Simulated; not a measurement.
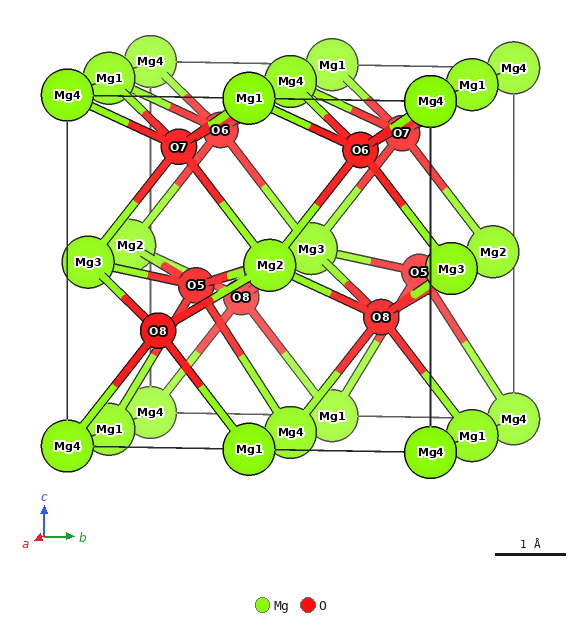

The input geometry of run 1 (ball-and-stick view of the cell 2 times as large as that of the calculation, set on its symmetry axes, seen at an oblique angle; atoms are numbered from 1 in the order of the input).

# MgO: a failed or faulty run and its cure

System: MgO (Cm, 8 atoms in the cell).
Method of run 1: DFT, PBE, plane waves, PAW.

The structure derives from a Materials Project entry. Text and figures count atoms from 1; the logs count them from 0 in places.

**Input, run 1**
```yaml
crystal:
  lattice:
    - [1.468862238, 2.5441440255, 2.6797873418]
    - [-1.468862238, -2.5441440255, 2.6797873418]
    - [4.4065867139, -2.5441440255, 0.0]
  atoms:
    - { symbol: mg, position: [0.5, 0.5, 0.0] }
    - { symbol: Mg, position: [0.25, 0.75, 0.5] }
    - { symbol: Mg, position: [0.75, 0.25, 0.5] }
    - { symbol: Mg, position: [0.0, 0.0, 0.0] }
    - { symbol: O, position: [0.7925499399, 0.7074500601, 0.4184332132] }
    - { symbol: O, position: [0.5, 1.0, 0.8333333333] }
    - { symbol: O, position: [0.0, 0.5, 0.8333333333] }
    - { symbol: O, position: [0.25, 0.25, 0.3333333333] }
basis:
  ecutwfc: 420
kpoints:
  mp_grid: { grid: [6, 6, 6] }
hamiltonian:
  xc: pbe
scf:
  occupations: { method: gaussian, width: 0.05 }
  max_iter: 60
output:
  forces: true
  eigenvalues: true
  stress: true
```

Command:
```bash
dft run input.yaml --threads 1 --pin off --max-ram 2560MiB --backend cpu --events-out ev --progress --plain --runs-dir out
```

Hardware: 1 thread of Intel Xeon (Granite Rapids), 32 GiB of memory available, shared host.

**Output (run 1)**
```
Error: YAML parse error: error: line 7 column 17: `mg` is not an element symbol (H … Og, case-exact)
 --> <input>:7:17
  |
5 |     - [4.4065867139, -2.5441440255, 0.0]
6 |   atoms:
7 |     - { symbol: mg, position: [0.5, 0.5, 0.0] }
  |                 ^ `mg` is not an element symbol (H … Og, case-exact)
8 |     - { symbol: Mg, position: [0.25, 0.75, 0.5] }
9 |     - { symbol: Mg, position: [0.75, 0.25, 0.5] }
  |
```

Diagnose this run and give a change of the input that cures it.

Answer. The input was spoiled on purpose: an unknown element (`crystal.atoms[0].symbol`). The program refused the input: “YAML parse error: error: line 7 column 17: `mg` is not an element symbol (H … Og, case-exact) --> <input>:7:17 | 5 | - [4.4065867139, -2.5441440255, 0.0] 6 | atoms: 7 | - { symbol: mg, position: [0.5, 0.5, 0.0] } | ^ `mg` is not an element symbol (H … Og, case-exact) 8 | - { symbol: Mg, position: [0.25, 0.75, 0.5] } 9 …”

A run of the same system that converges differs from this input as follows (lines with − go, lines with + come):
```diff
-    - { symbol: mg, position: [0.5, 0.5, 0.0] }
+    - { symbol: Mg, position: [0.5, 0.5, 0.0] }
-  max_iter: 60
```

**Output, shortened to warnings, some set-up lines, iterations and results (run 2)**
```
Basis set: ecut = 420 eV, 1581 PW (Γ), exchange–correlation on 54×54×72 points (8 copies of the dense FFT grid, shifted against one another)
Symmetry: 2 space group operations
k-points: 68 of 216 (time reversal used)
Initial density: superposition of atomic densities (neutral atoms: chi_scale 0, normalization atom), corrected by the library's trained network
[...]
SCF iter   1: F=—  HF=-9972.766127 eV  |F-HF|=—  |Δ(HF+E_count)|=         —  Δρ=2.00e-3  dr2=2.32e-3  ethr=1.77e-3  ⟨swp⟩=6.7  Hψ=11847  notcnv=0  defer=16
SCF iter   2: F=—  HF=-9972.766278 eV  |F-HF|=—  |Δ(HF+E_count)|=   1.51e-4  Δρ=1.01e-3  dr2=5.86e-4  ethr=3.63e-6  ⟨swp⟩=2.3  Hψ=4742  notcnv=0  defer=74
SCF iter   3: F=—  HF=-9972.766644 eV  |F-HF|=—  |Δ(HF+E_count)|=   3.66e-4  Δρ=2.11e-4  dr2=3.04e-5  ethr=9.15e-7  ⟨swp⟩=2.0  Hψ=3338  notcnv=0  defer=28
SCF iter   4: F=—  HF=-9972.766554 eV  |F-HF|=—  |Δ(HF+E_count)|=   8.98e-5  Δρ=4.87e-5  dr2=2.37e-6  ethr=4.74e-8  ⟨swp⟩=2.0  Hψ=4600  notcnv=0  defer=28
SCF iter   5: F=—  HF=-9972.766554 eV  |F-HF|=—  |Δ(HF+E_count)|=   1.08e-7  Δρ=1.53e-5  dr2=2.37e-7  ethr=3.71e-9  ⟨swp⟩=2.0  Hψ=3327  notcnv=0  defer=28
SCF iter   6: F=-9972.766554 eV  HF=-9972.766554 eV  |F-HF|=4.48e-9  |Δ(HF+E_count)|=   2.59e-8  Δρ=2.87e-6  dr2=1.29e-8  ethr=1.56e-10  ⟨swp⟩=7.7  Hψ=10449  notcnv=0
SCF 1 converged in 6 iterations: F = -9972.766554 eV  dr2 = 1.29e-8
SCF converged after 6 iterations
Free energy (F): -9972.766554 eV
Harris-Foulkes:  -9972.766554 eV  (|F-HF|=4.48e-9)
Internal energy: -9972.766554 eV  (E = F + TS)
E sigma→0 (E₀):  -9972.766554 eV
Fermi energy:    9.425713 eV
--- Per-component energies (eV) ---
  E_band       = -1222.738184
  E_kinetic    = 1019.469289
  E_local      = -6699.043429  (includes V_loc(G=0)·N_el)
  E_nonlocal   = 571.830861
  E_hartree    = 2336.673826
  E_xc         = -419.641719
  E_vxc        = -537.670590  (∫ρ·V_xc dr)
  E_paw        = -1800.130997  (= ΣΔE_a)
  E_vpaw       = -250.682559  (= ΣTr[D̂ρ^β])
  E_aug_tail   = 0.009759  (compensation charges beyond the density's cutoff)
  E_ewald      = -4981.934145
  E_smearing   = -0.000000  (= −TS)
  E_closure    = 0.000000  (closes the sum)
  Σ components = -9972.766554   (vs F -9972.766554, Δ=0.00e0)
--- Forces (eV/Å), atoms counted from 1 ---
  atom   1  Mg    -0.35090050     0.33571873    -0.32051324
  atom   2  Mg     1.40513742     0.54143184     0.85880593
  atom   3  Mg     1.40513742     0.54143184    -0.85880593
  atom   4  Mg    -0.35090050     0.33571873     0.32051324
  atom   5  O     -4.69333943    -1.71454066     0.00000000
  atom   6  O      0.86943222    -0.55916777     0.00000000
  atom   7  O      1.86160960    -0.40365487     0.00000000
  atom   8  O     -0.14620428     0.92306338    -0.00000000
  max |Σ_I F_I| component: 2.80e-5 eV/Å
--- Stress (GPa, compression-positive) ---
        7.085830       0.931267      -0.000000
        0.931269       3.598099      -0.000000
       -0.000000      -0.000000       4.367546
  P = ⅓ Tr σ = 5.0172 GPa (50.172 kbar)
```

**The two runs side by side**

```tsv
quantity	run 1	run 2
outcome	refused	converged
free energy per atom (eV)	–	−1246.5958
gap on the mesh (eV)	–	2.54
pressure (GPa)	–	5.02
volume per atom (Å³)	–	10.01
largest force (eV/Å)	–	4.997
SCF iterations	–	6
irreducible k-points	–	68
plane waves at Γ	–	1581
```
